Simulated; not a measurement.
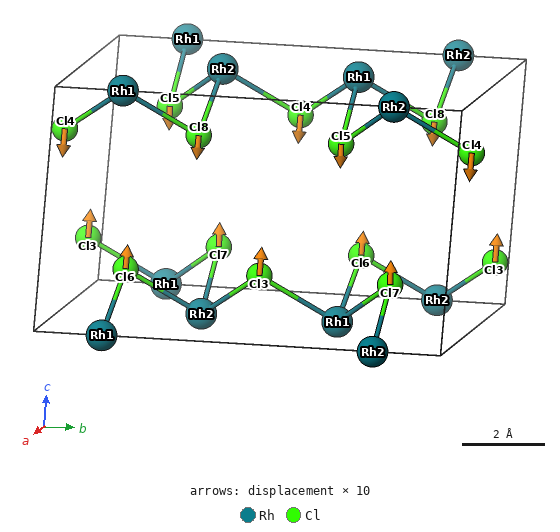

A relaxation of crystalline RhCl₃ (set up in C2/m) (coarse preliminary run). The starting structure is drawn; orange arrows show the displacements (the part carried along by the change of the cell is left out), magnified 10 times.

Style: ball-and-stick. Shown: the conventional cell (2 times the calculation's cell), slightly off an axis. Lengths and directions refer to the drawn axes.

Theory: DFT PBE+D3(BJ), scalar-relativistic, plane waves, PAW.

The input:
```yaml
crystal:
  lattice:
    - [2.975, -5.15, 0.0]
    - [2.975, 5.15, 0.0]
    - [-1.9830658798, 0.0, 5.6945895125]
  atoms:
    - { symbol: Rh, position: [0.833, 0.167, 0.0] }
    - { symbol: Rh, position: [0.167, 0.833, 0.0] }
    - { symbol: Cl, position: [0.226, 0.226, 0.219] }
    - { symbol: Cl, position: [0.774, 0.774, 0.781] }
    - { symbol: Cl, position: [0.075, 0.425, 0.781] }
    - { symbol: Cl, position: [0.575, 0.925, 0.219] }
    - { symbol: Cl, position: [0.925, 0.575, 0.219] }
    - { symbol: Cl, position: [0.425, 0.075, 0.781] }
basis:
  ecutwfc: 420
kpoints:
  mp_grid: { grid: [4, 4, 4] }
hamiltonian:
  xc: pbe
  dispersion: d3bj
scf:
  occupations: { method: gaussian, width: 0.1 }
output:
  forces: true
  stress: true
  eigenvalues: true
relax:
  adjacent_minimum: "off"
  f_tol: 0.05
  max_steps: 70
  cell: { stress_tol: 0.5 }
```

Launched with:
```bash
dft run input.yaml --threads 2 --pin off --max-ram 5120MiB --backend cpu --events-out ev --progress --plain --runs-dir out
```

**Which element moves most?**

Chlorine: up to 0.072 Å, against 0.004 Å for rhodium.

**What happened in the run?**

The energy falls by 0.182 eV per cell of the calculation in 2 accepted moves (3 points after the start). The largest force component goes from 0.83 to 0.03 eV/Å. The pressure goes from 4.65 to 0.02 GPa. The SCF was repeated once at an unchanged geometry on a basis and grid sized afresh for the cell, which shifted the energy by 0.5 meV per cell of the calculation at most. The largest moves relative to the cell, 0.072 Å, are those of Cl3 and Cl4. Cl3 goes along +c. Largest moves by element: Cl 0.072 Å, Rh 0.004 Å. Cell: a 5.950 → 5.994 Å (+0.7 %), b 10.300 → 10.376 Å (+0.7 %), c 6.030 → 6.036 Å (+0.1 %). Volume +1.6 %. Near-neighbour distances that change, for instance: Rh1–Cl5 2.292 → 2.347 Å, Rh1–Cl7 2.305 → 2.348 Å, Rh1–Cl3 2.311 → 2.352 Å. The space group stays C2/m (No. 12).

Timing: the PBE+D3(BJ) cell relaxation behind this (8 atoms in its input) took 22 s of wall time on 2 threads of AMD EPYC 7R13 (Zen 3), with a peak memory of 0.6 GiB. The host was shared, so the time is rough. The program was a development build.
